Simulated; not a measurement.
## Run report: HfC, geometry relaxation (part 2 of 2)

The same run, continued: HfC (2 atoms in the cell); DFT r2SCAN, scalar-relativistic, plane waves, PAW, no spin polarisation; cutoff 500 eV, 11×11×14 k-mesh, Gaussian smearing of 0.1 eV. The structure derives from an entry of the Crystallography Open Database. It belongs to a series of runs on one base structure; here: film's bulk on the substrate's plane, third vector and atoms relaxed.

Geometry of the input (Å; fractional positions):
```
3.1999  0.0000  0.0000
0.0000  3.1999  0.0000
1.6000  1.6000  2.3916
Hf 0.0000  0.0000  0.0000
C  0.5000  0.5000  0.0000
```

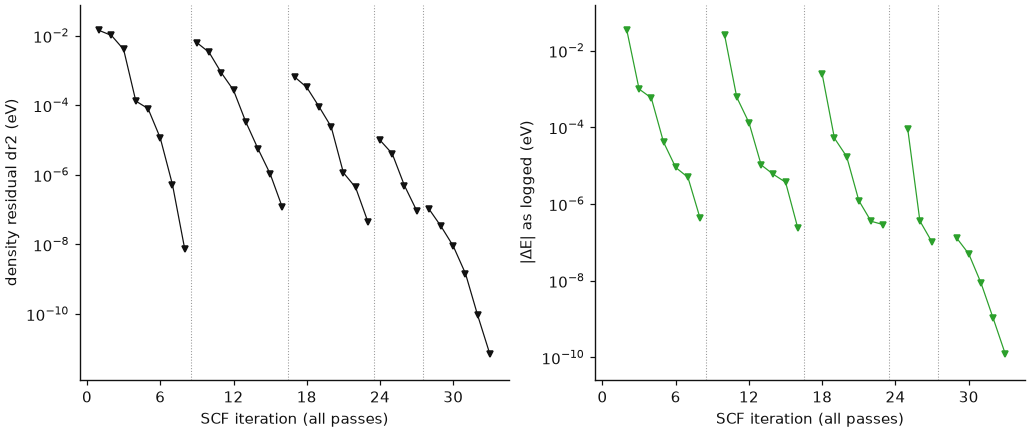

Convergence of the self-consistent field: density residual dr2 and size of the energy change against the SCF iteration. The dotted lines part the SCF passes of the relaxation: geometry steps, rejected trials and re-solves on a re-selected basis. The 5 passes take 4 to 8 iterations each, 33 in all.

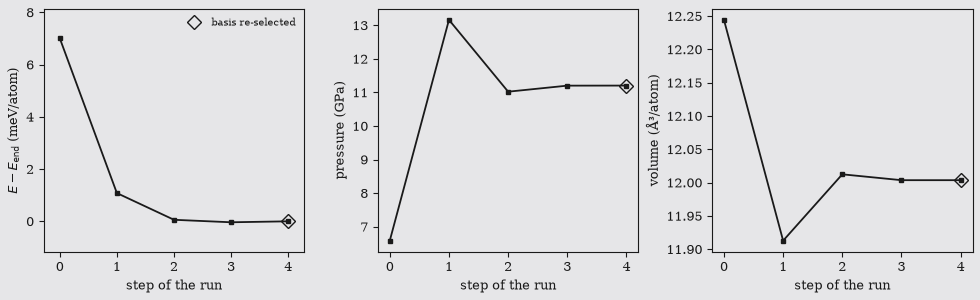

Progress of the relaxation, step by step (the first geometry is step 0 here and step 1 in the log).

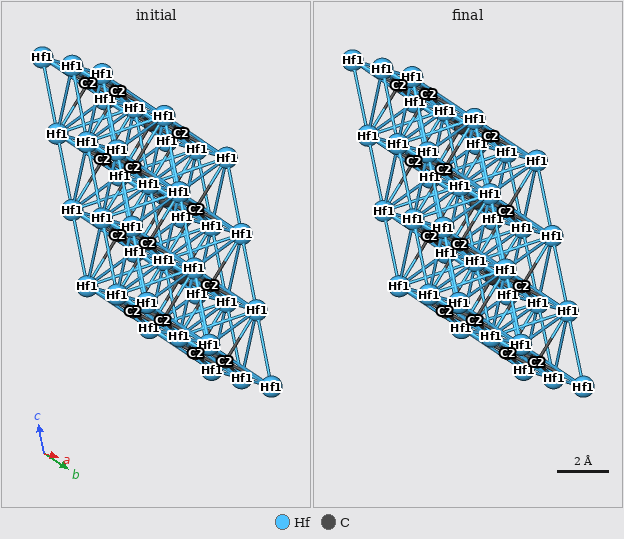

Before (left) and after (right) the relaxation, at one scale (ball-and-stick view of the reduced cell, repeated 2 × 2 × 3, seen slightly off an axis). After 3 geometry steps the energy has fallen by 7.0 meV per atom. All forces vanish by symmetry, so only the cell relaxes. The pressure goes from 6.59 to 11.21 GPa. No atom moves by more than 0.005 Å relative to the cell. The volume changes by −2.0 %, with a = b stay at 3.200 Å, c 3.292 → 3.259 Å (−1.0 %), α 119.1° → 119.4°, β 119.1° → 119.4°. Among the contacts that change: Hf1–C2 2.392 → 2.345 Å, Hf1–Hf1 3.292 → 3.257 Å. The space group, which depends on the tolerance, stays I4/mmm (No. 139). A last SCF at the same geometry on a re-selected plane-wave basis shifts the energy by +0.0 meV per atom. (Atoms are counted from 1 in the order of the input.)

```
basis re-selected at this cell: Δ(F+E_penalty+E_count) = +7.253e-5 eV, ΔP = +0.002 GPa vs the last step (what re-selecting the basis moved, of the pressure what is left beyond the Pulay correction that the steps carried, after the strain that the cell walked since its last selection, with what the two solves' SCF thresholds leave and, on support functions, any second-order correction that the steps lacked; it is no measure of the basis error at this ecutwfc). The dense FFT grid was sized anew with the basis: this SCF ran on 24×24×24 points, the steps before it on 24×24×25, so part of this shift can come from that change (see relax.cell in the input reference). This SCF's stress stands 8.42e-3 GPa from its target on what of the cell is left free (relax.cell.stress_tol is 1.00e-1 GPa) and its largest allowed force component is 4.73e-30 eV/Å (relax.f_tol is 1.00e-2 eV/Å): within both
SCF converged after 6 iterations
Free energy (F): -15986.839772 eV
Harris-Foulkes:  -15986.839772 eV  (|F-HF|=5.46e-12)
Internal energy: -15986.838162 eV  (E = F + TS)
E sigma→0 (E₀):  -15986.838967 eV
Entropy (-TS):   -0.001610 eV (-0.805 meV/atom)
Fermi energy:    21.153459 eV
--- Per-component energies (eV) ---
  E_band       = 127.919883
  E_kinetic    = 515.940119
  E_local      = -4867.140085  (includes V_loc(G=0)·N_el)
  E_nonlocal   = -1220.961419
  E_hartree    = 2315.679649
  E_xc         = -333.029968
  E_vxc        = -361.489471  (∫ρ·V_xc dr)
  E_paw        = -7053.830127  (= ΣΔE_a)
  E_vpaw       = 1412.500182  (= ΣTr[D̂ρ^β])
  E_aug_tail   = 0.000003  (compensation charges beyond the density's cutoff)
  E_vtau       = 17.711385  (kinetic-family band-sum trace: ∫τ·v_τ [+ j·A + Jᵃ·Aᵃ] dr)
  E_ewald      = -5343.793082
  E_core_change = 0.296748  (= ΣΔE_core)
  E_smearing   = -0.001610  (= −TS)
  E_closure    = -0.000000  (closes the sum)
  Σ components = -15986.839772   (vs F -15986.839772, Δ=0.00e0)
--- Forces (eV/Å), atoms counted from 1 ---
  atom   1  Hf     0.00000000     0.00000000     0.00000000
  atom   2  C      0.00000000     0.00000000    -0.00000000
  max |Σ_I F_I| component: 1.58e-29 eV/Å
--- Stress (GPa, compression-positive) ---
       16.806671       0.026081      -0.000866
        0.026081      16.806671      -0.000866
       -0.000866      -0.000866       0.003619
  P = ⅓ Tr σ = 11.2057 GPa (112.057 kbar)
--- Band table (eV; the first three rows and the last of 468) ---
  k-point 0: bands = ["-41.6414", "-9.4443", "-9.4012", "-9.4009", "7.8026", "9.9268", "9.9446", "9.9447", "9.9480", "10.0447", "10.0499", "10.0499", "22.0434", "22.2559", "22.2561", "22.4237", "22.8547", "22.8548", "24.4134"]
  k-point 1: bands = ["-41.6381", "-9.4835", "-9.4136", "-9.4133", "7.9659", "9.9325", "9.9477", "9.9478", "9.9509", "10.0418", "10.0470", "10.0470", "20.7012", "21.7153", "21.7155", "22.1937", "23.6425", "23.6427", "25.0794"]
  k-point 2: bands = ["-41.6291", "-9.5903", "-9.4482", "-9.4479", "8.4037", "9.9542", "9.9563", "9.9565", "9.9592", "10.0337", "10.0389", "10.0389", "18.9399", "21.2123", "21.2125", "21.6212", "24.8483", "24.8485", "25.2964"]
  k-point 467: bands = ["-41.5670", "-10.1095", "-9.7275", "-9.7114", "9.7155", "9.9691", "9.9713", "9.9766", "10.0123", "10.0182", "10.0257", "10.0664", "18.4621", "19.0617", "20.6822", "21.1741", "26.9950", "28.2445", "28.6446"]
--- Relaxed structure (4 steps of the walk, 4 accepted, 1 SCFs on fresh bases) ---
  F+E_penalty+E_count = -15986.83977232 eV   max|allowed force component| = 4.733e-30 eV/Å   (the final SCF, on the basis selected at the relaxed cell)
  cell:  # Å, volume = 24.0074 Å³
    - [3.1999393686021205, -7.429788107908413e-8, 0.0006895632090099447]
    - [-7.429788107908413e-8, 3.1999393686021205, 0.0006895632090099447]
    - [1.600485014876171, 1.600485014876171, 2.345250053910286]
  atoms:
    - { symbol: Hf, position: [0.0, 0.0, 0.0] }
    - { symbol: C, position: [0.4999999999999999, 0.4999999999999999, -5.421010862427522e-20] }
```

Trajectory as extended XYZ (Å, eV, eV/Å), 5 frames, from step=1 to step=5
```
2
Lattice="3.1999 0.0000 0.0000 0.0000 3.1999 0.0000 1.6000 1.6000 2.3916" Properties=species:S:1:pos:R:3:forces:R:3 step=1 energy=-15986.82575 pressure_GPa=6.59
Hf    0.0000    0.0000    0.0000    0.0000   0.0000   0.0000
C     1.6000    1.6000    0.0000    0.0000   0.0000   0.0000
2
Lattice="3.1999 -0.0000 0.0028 -0.0000 3.1999 0.0028 1.6021 1.6021 2.3296" Properties=species:S:1:pos:R:3:forces:R:3 step=2 energy=-15986.83761 pressure_GPa=13.16
Hf    0.0000    0.0000    0.0000    0.0000   0.0000   0.0000
C     1.6000    1.6000    0.0028    0.0000   0.0000   0.0000
2
Lattice="3.1999 -0.0000 -0.0031 -0.0000 3.1999 -0.0031 1.5976 1.5976 2.3432" Properties=species:S:1:pos:R:3:forces:R:3 step=3 energy=-15986.83965 pressure_GPa=11.02
Hf    0.0000    0.0000    0.0000    0.0000   0.0000   0.0000
C     1.6000    1.6000   -0.0031    0.0000   0.0000   0.0000
2
Lattice="3.1999 0.0000 0.0007 0.0000 3.1999 0.0007 1.6005 1.6005 2.3453" Properties=species:S:1:pos:R:3:forces:R:3 step=4 energy=-15986.83985 pressure_GPa=11.20
Hf    0.0000    0.0000    0.0000    0.0000   0.0000   0.0000
C     1.6000    1.6000    0.0007    0.0000   0.0000   0.0000
2
Lattice="3.1999 0.0000 0.0007 0.0000 3.1999 0.0007 1.6005 1.6005 2.3453" Properties=species:S:1:pos:R:3:forces:R:3 step=5 energy=-15986.83977 pressure_GPa=11.21
Hf    0.0000    0.0000    0.0000    0.0000   0.0000   0.0000
C     1.6000    1.6000    0.0007    0.0000   0.0000   0.0000
```

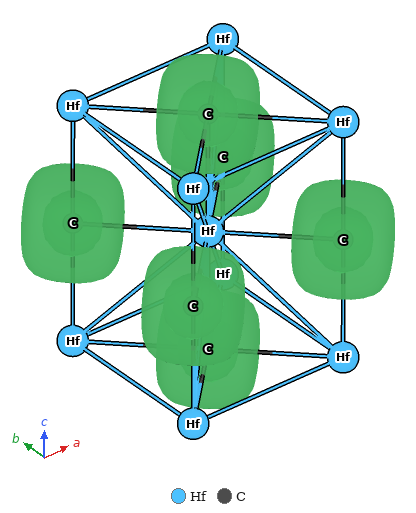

Isosurface of the ELF at 0.7 (green), seen at an oblique angle. Core shells and regions of very low density are left out. Sticks mark near contacts. The outline is the cell set on symmetry axes. Profiles from the grid: Hf–C (2.26 Å): the ELF is about 0.25 at the midpoint (a polar contact without a shared pair, in a metal). Hf–Hf (3.20 Å): the ELF is about 0.20 at the midpoint (no shared electron pair). In a PAW calculation such maps are meaningful between the atoms, not at the nuclei.

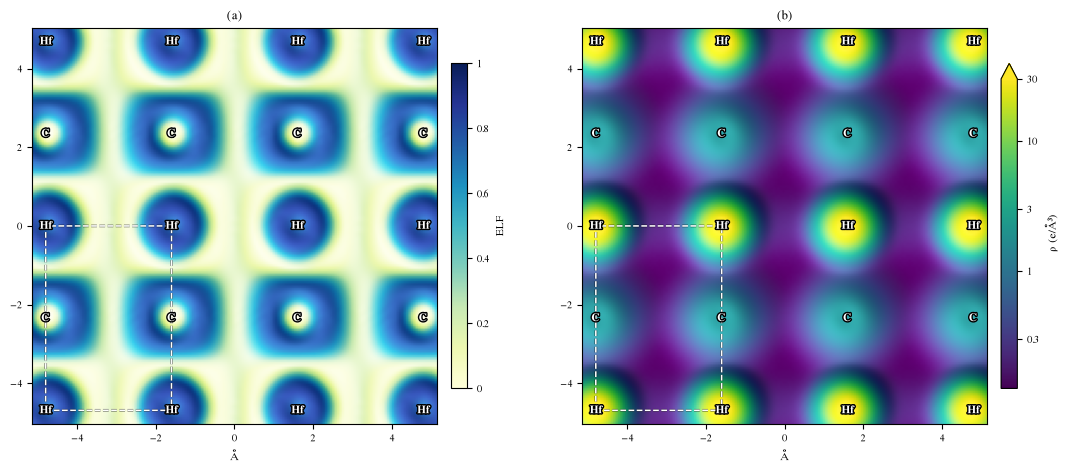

(a) electron localisation function; (b) valence charge density (pseudo) on the (100) plane of the conventional cell. Hf–Hf (3.20 Å): ρ is about 0.2 e/Å³ halfway; the ELF is about 0.20 at the midpoint (no localised pair between them). Hf–C (2.34 Å): ρ at the midpoint is about 0.47 e/Å³; the ELF is about 0.20 at the midpoint; a polar contact without a shared pair, in a metal. Away from the nuclei the density in this plane falls to 0.13 e/Å³ at its lowest. The strong features right at Hf lie inside the PAW spheres (semicore, d or f shells) and say nothing about bonding.

Results in brief

```tsv
quantity	value
outcome	converged
space group (tolerance 0.01 Å)	I4/mmm (139)
electrons treated	30
free energy	−15986.8398 eV
Fermi energy	21.153 eV
gap on the k-point mesh	none (metallic)
pressure	11.21 GPa
final volume	24.01 Å³
largest force (length of the vector) at the end	under 0.001 eV/Å
final cell	a = 3.200 Å, b = 3.200 Å, c = 3.259 Å, α = 60.58°, β = 60.58°, γ = 90.00°
hardware	2 threads of AMD EPYC (Zen 5), 32 GiB of memory available, shared host
wall time	21 s (CPU time 41 s)
peak memory	0.68 GiB
```

Warnings of the run: the k-point mesh lowers the symmetry that the run can use. Spin–orbit coupling is left out, which matters for Hf.
